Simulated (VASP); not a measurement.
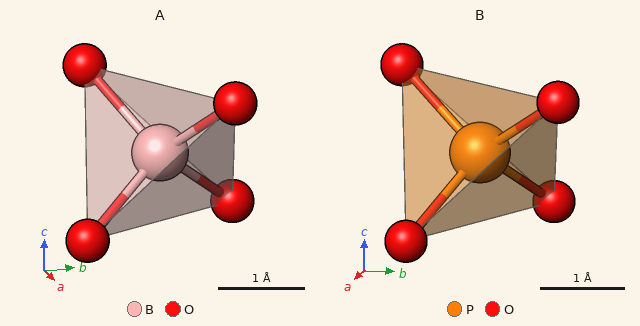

Coordination polyhedra in BPO4 (I-4). The shape measure S (0 to 100) is the computed least-squares distance from an ideal polyhedron; S = 0 means ideal. Source: coordinates from a relaxation with VASP Kohn-Sham DFT of a periodic cell, BLYP with D3(BJ), VASP PAW PBE potentials, recommended in VASP 6.6.1.

> Which coordination does each panel show?

A. BO4: an essentially ideal tetrahedron (coordination number 4, S = 0.04; next best see-saw, S = 9.0); mean bond 1.47 Å.
B. PO4: an essentially ideal tetrahedron (coordination number 4, S = 0.09; next best see-saw, S = 8.6); mean bond 1.54 Å.

The BLYP+D3(BJ) cell relaxation behind this (6 atoms in its input) took 27 min (wall time) on one MPI rank of Intel Xeon Platinum 8259CL (Skylake/Cascade Lake). The host was shared with other jobs.
